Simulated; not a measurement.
```
Yb Cr Si
1.0
     3.81914    0.00000    0.00000
     0.00000    3.81914    0.00000
     0.00000    0.00000   10.85712
Yb Cr Si
2 4 4
Direct
  0.00000 0.00000 0.00000
  0.50000 0.50000 0.50000
  0.00000 0.50000 0.25000
  0.50000 0.00000 0.75000
  0.50000 0.00000 0.25000
  0.00000 0.50000 0.75000
  0.00000 0.00000 0.38518
  0.50000 0.50000 0.88518
  0.00000 0.00000 0.61482
  0.50000 0.50000 0.11482
```

Space group I4/mmm; a cell that goes back to a database of computed crystals (as listed there, or changed since), not necessarily the ambient phase; not relaxed (largest force 0.4 eV/Å); no Hubbard U on the f states and no spin–orbit coupling; the program warned that a starting moment wasn't kept; spin-polarised.

Level of theory: DFT, PBE, plane-wave PAW, default files, scalar-relativistic.

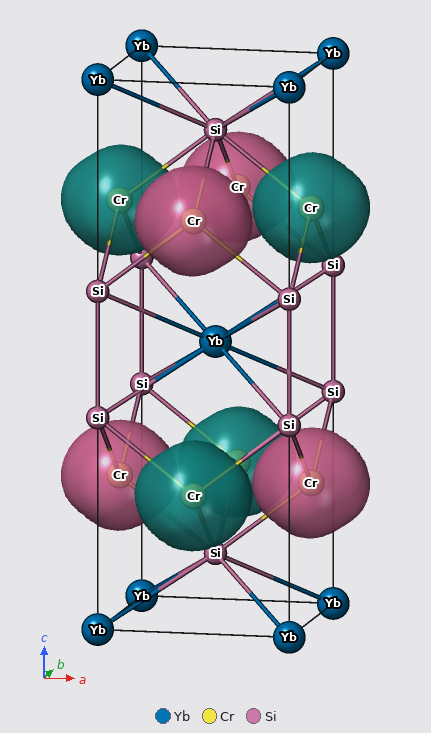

YbCr2Si2. Isosurfaces of the magnetisation density (up minus down) at +0.06 (teal) and −0.06 e/Å³ (pink), seen slightly off an axis. Sticks mark near contacts.

In a PAW calculation such maps are meaningful between the atoms, not at the nuclei.

Question: Where is the spin, and how is it ordered?

Answer: The largest spin moments sit on Cr: +1.6 μB (×2) and −1.6 μB (×2) in one cell of 10 atoms: antiferromagnetic in this solution, which needn't be the ground state, with every nearest magnetic neighbour opposed. The cell of the calculation (5 atoms) carries 0.0 μB of net spin moment.

Time and hardware: a run of the calculation behind this (5 atoms in its input) took 39 min of wall time on one thread of Arm Neoverse N1, with a peak memory of 2.6 GiB. Launch command: `dft run input.yaml --threads 1 --pin off --max-ram 3072MiB --backend cpu --events-out ev --progress --plain --runs-dir out`. The host was shared with other jobs. The program was a development build.
